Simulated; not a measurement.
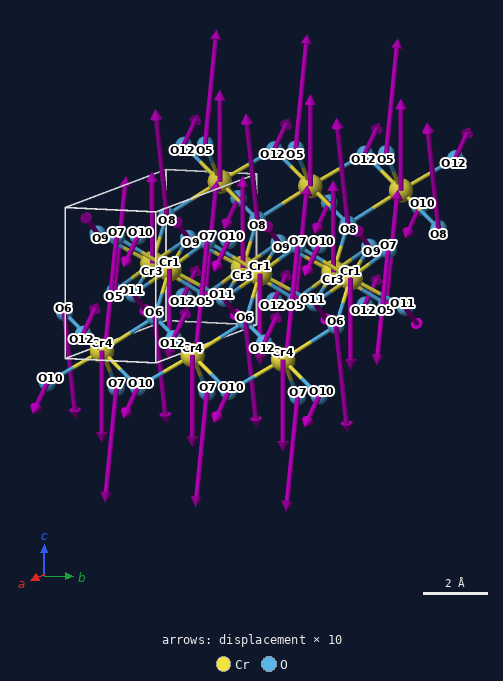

A relaxation of crystalline CrO₂ (built on the database_62 type) (coarse preliminary run). The starting structure is drawn; purple arrows show the displacements (the part carried along by the change of the cell is left out), magnified 10 times.

Style: ball-and-stick. Shown: the cell of the calculation, repeated 1 × 3 × 1 with one cell outlined, slightly off an axis.

Case: structure listed in a database for this formula (Pnma, No. 62).

Method: DFT PBE, scalar-relativistic, plane waves, PAW. Settings: plane-wave cutoff 420 eV; k-point mesh 2 × 6 × 4; occupations gaussian; smearing width 0.1 eV; collinear spin; cell and atoms relaxed; force threshold 0.04 eV/Å; at most 70 steps.

> What happened in the run?

Over 5 accepted moves (7 points after the start) the energy falls by 27.9 meV per atom. The largest force component goes from 0.43 to 0.031 eV/Å. Pressure: −8.41 GPa at the start and 0.00 GPa at the end. At 2 points the geometry stayed and the basis and grid were re-selected for the new cell (energy shift of 1.7 meV per atom at most each time). The largest moves relative to the cell, 0.37 Å, are those of O atoms. By element the largest moves are O 0.37 Å, Cr 0.29 Å. The drawn cell changes as follows: a 9.279 → 9.172 Å (−1.2 %), b 3.009 → 2.911 Å (−3.3 %), c 4.764 → 4.774 Å (+0.2 %); the volume changes by −4.2 %. Among the contacts that change: Cr–O 1.984 → 1.912 Å, Cr–O 1.891 → 1.938 Å, Cr–O 1.898 → 1.861 Å, Cr–O 1.961 → 1.932 Å. Bond angles that change, for instance: O–Cr–O 158.4° → 166.5°, O–Cr–O 87.7° → 92.1°, O–Cr–O 96.9° → 92.5°. The space group stays Pnma (No. 62).

Timing: the PBE cell relaxation behind this (12 atoms in its input) took 4.5 min of wall time on one thread of Intel Xeon Platinum 8259CL (Skylake/Cascade Lake), with a peak memory of 0.69 GiB. The command was `dft run input.yaml --threads 1 --pin off --max-ram 2560MiB --backend cpu --events-out ev --progress --plain --runs-dir out`. The host was shared, and the program was a development build.
